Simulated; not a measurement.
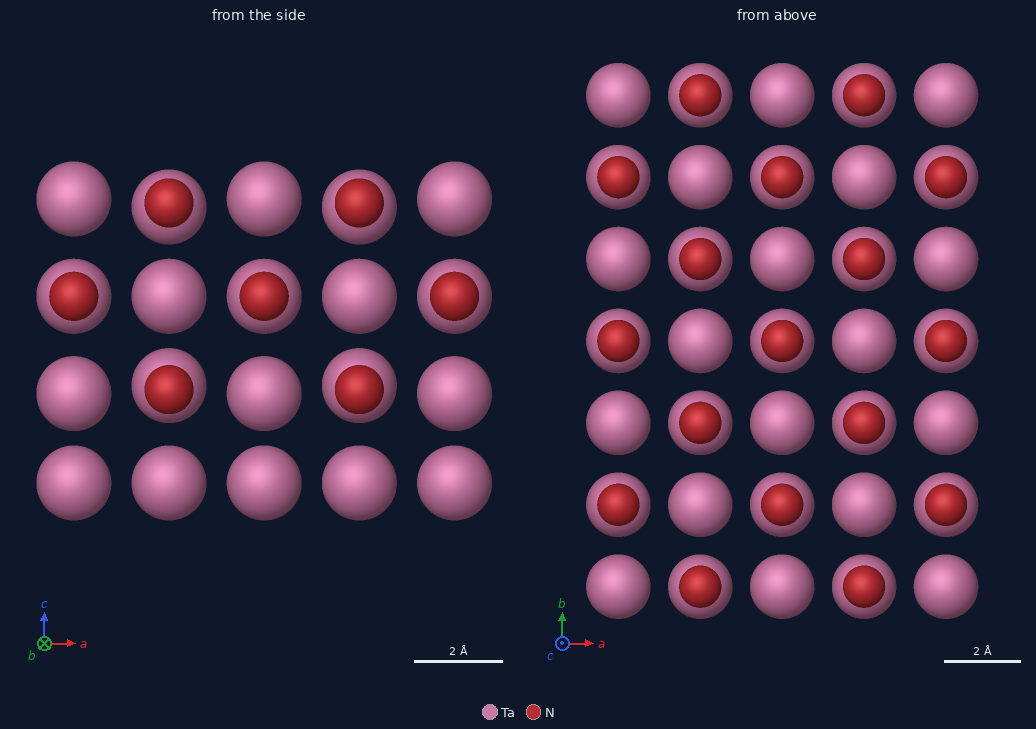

A spheres-only picture of a periodic slab, seen from the side and from above. The surface normal points up in side views; the vacuum is left out. 2×3 cells are drawn in the plane, with atoms at the edges repeated.

The cell holds 8 Ta, 6 N.

Question: What do the upper and lower surfaces expose?

Answer: The top face ends in N and Ta, the bottom face in N and Ta.

Question: Estimate the thickness.

Answer: About 7 Å from the lowest to the highest atom.

Question: How are the atomic planes stacked?

Answer: Four planes: TaN / Ta2N / TaN / Ta2N.

Source of the structure: a structure listed in the Materials Project. The crystal was then opened or pressed together across a cut. The program was used for an electronic-structure calculation on it.

At this level of theory the run's own cell isn't at rest (stretched, at -7 GPa and forces up to 3.2 eV/Å), so its distances can differ from those at equilibrium, the more so the softer the solid.

The PBEsol single point behind this (14 atoms in its input) took 14 s (wall time) on 2 threads of AMD EPYC 9R45 (Zen 5), with a peak memory of 1 GiB. The host was shared, and the program was a development build.
